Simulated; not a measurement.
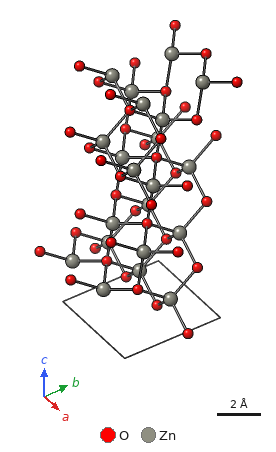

A slab of composition ZnO (cut from the P6_3mc phase), before the relaxation. The picture is a ball-and-stick view of the 2 × 1 repeat of the cell, outlined in the plane, without the vacuum (origin shifted), seen from a free direction.

Case: (1 0 1) slab, atoms relaxed. The slab is the (1 0 1) face of ZnO.

All numbers below come from DFT PBEsol, scalar-relativistic, plane waves, PAW.

The input:
```yaml
crystal:
  lattice:
    - [3.2300235058, 0.0, 0.0]
    - [-1.6150117529, 5.9172362761, 0.0]
    - [0.0, 0.0, 26.9140643044]
  atoms:
    - { symbol: O, position: [0.3895069378, 0.7790138757, 0.2786647128] }
    - { symbol: Zn, position: [0.879747049, 0.7594940981, 0.320282032] }
    - { symbol: Zn, position: [0.148370217, 0.2967404341, 0.3355465346] }
    - { symbol: O, position: [0.7326227778, 0.4652455556, 0.3549872256] }
    - { symbol: O, position: [0.0012459458, 0.0024918916, 0.3702517282] }
    - { symbol: Zn, position: [0.491486057, 0.982972114, 0.4118690474] }
    - { symbol: Zn, position: [0.760109225, 0.52021845, 0.42713355] }
    - { symbol: O, position: [0.3443617857, 0.6887235715, 0.446574241] }
    - { symbol: O, position: [0.6129849537, 0.2259699075, 0.4618387436] }
    - { symbol: Zn, position: [0.1032250649, 0.2064501299, 0.5034560628] }
    - { symbol: Zn, position: [0.3718482329, 0.7436964659, 0.5187205654] }
    - { symbol: O, position: [0.9561007937, 0.9122015874, 0.5381612564] }
    - { symbol: O, position: [0.2247239617, 0.4494479234, 0.553425759] }
    - { symbol: Zn, position: [0.7149640729, 0.4299281458, 0.5950430782] }
    - { symbol: Zn, position: [0.9835872409, 0.9671744818, 0.6103075808] }
    - { symbol: O, position: [0.5678398016, 0.1356796033, 0.6297482718] }
    - { symbol: O, position: [0.8364629696, 0.6729259393, 0.6450127744] }
    - { symbol: Zn, position: [0.3267030808, 0.6534061617, 0.6866300936] }
    - { symbol: Zn, position: [0.5953262488, 0.1906524977, 0.7018945962] }
    - { symbol: O, position: [0.1795788096, 0.3591576192, 0.7213352872] }
basis:
  ecutwfc: 420
kpoints:
  mp_grid: { grid: [9, 5, 1] }
hamiltonian:
  xc: pbesol
scf:
  occupations: { method: gaussian, width: 0.05 }
output:
  forces: true
  eigenvalues: true
  write_density: true
  write_potential: true
  elf: true
  volumetric_format: npy
relax:
  adjacent_minimum: "off"
  f_tol: 0.02
  max_steps: 60
efield:
  axis: 3
  dipole_correction: true
  ramp_width: 0.04
```

Launched with:
```bash
dft run input.yaml --threads 2 --pin off --max-ram 5120MiB --backend cpu --events-out ev --progress --plain --runs-dir out
```

Predict the outcome.

Answer. The atom that moves furthest relative to the structure's centre is O1 (1.23 Å at 71° to the normal (+c side)). By element the largest moves are O 1.23 Å, Zn 0.38 Å. The cell stays as it was. Near-neighbour distances that change, for instance: O1–Zn3 3.238 → 1.936 Å, O4–Zn6 3.238 → 2.224 Å, Zn2–O4 1.976 → 2.458 Å, Zn6–O8 1.976 → 2.132 Å. New near contacts form: O1–Zn3 (3.24 → 1.94 Å), O4–Zn6 (3.24 → 2.22 Å). Among the angles between lasting bonds that change: O4–Zn7–O9 108.7° → 85.3°, O4–Zn3–O5 108.7° → 91.1°, Zn2–O5–Zn3 108.7° → 126.2°. Over 15 accepted moves (16 points after the start) the energy falls by 1.360 eV per cell of the calculation. The largest force component goes from 2.3 to 0.017 eV/Å. The line search rejected the trial step at point 14 of the run, counted from 0.

After the run, drawn alike:

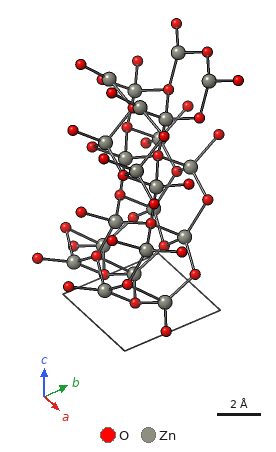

Time and hardware: the PBEsol relaxation behind this (20 atoms in its input) took 15 min of wall time on 2 threads of AMD EPYC 9R45 (Zen 5), with a peak memory of 1.8 GiB. The host was shared, so the time is rough. The program was a development build.
